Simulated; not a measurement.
A periodic structure is given below.

```
Ta N
1.0
     2.88300    0.00000    0.00000
     0.00000    2.93800    0.00000
     0.00000    0.00000    5.31776
Ta N
2 2
Direct
  0.50000 0.00000 0.33333
  0.50000 0.50000 0.83333
  0.00000 0.00000 0.00000
  0.00000 0.50000 0.50000
```

> What would you see if this were drawn?

The stoichiometry is TaN. The symmetry is that of Amm2 (No. 38), on a base-centred orthorhombic lattice. Counting shared atoms by their share gives 2 Ta, 2 N, or 4 atoms. Each Ta atom is coordinated by eight Ta and six N (2.88 to 3.04 Å to Ta, 2.24 to 2.28 Å to N). Each N has six Ta in a trigonal prismatic arrangement at 2.24 to 2.28 Å. The bonds build a three-dimensional framework.

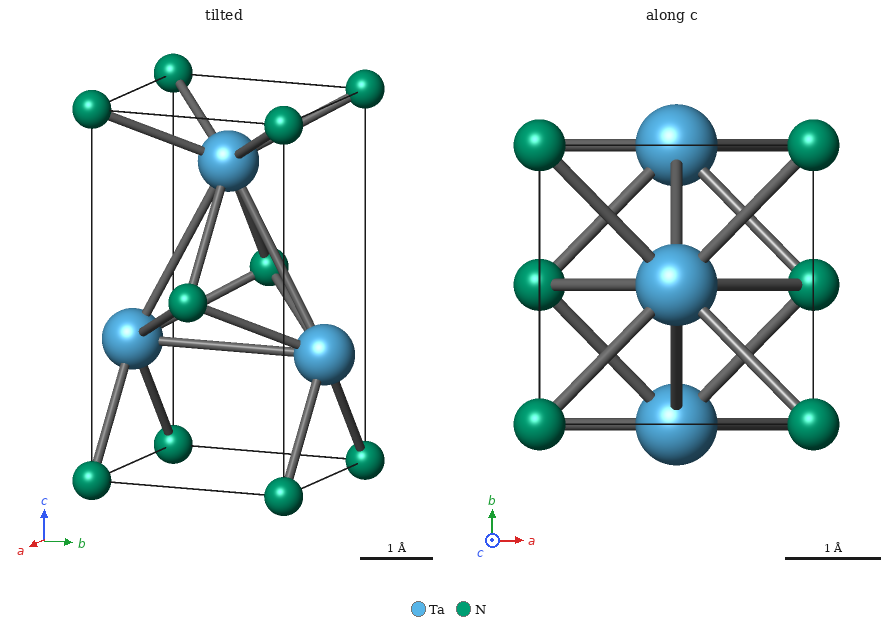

Ball-and-stick representation of a periodic structure, projected slightly off an axis and along the c axis. Lines trace the edges of the conventional unit cell.

The model was built from a structure as deposited in the Crystallography Open Database. The cell was then strained or its atoms displaced on purpose. It went into a calculation with the program.

At this level of theory the run's own cell isn't at rest (stretched, at -18 GPa), so its distances can differ from those at equilibrium, the more so the softer the solid.

The PBEsol single point behind this (2 atoms in its input) needed 49 s on one thread of Intel Xeon at 2.5 GHz (Skylake/Cascade Lake), with a peak memory of 0.6 GiB. Launch command: `dft run input.yaml --threads 1 --pin off --max-ram 2560MiB --backend cpu --events-out ev --progress --plain --runs-dir out`. The host was shared, and the program was a development build.
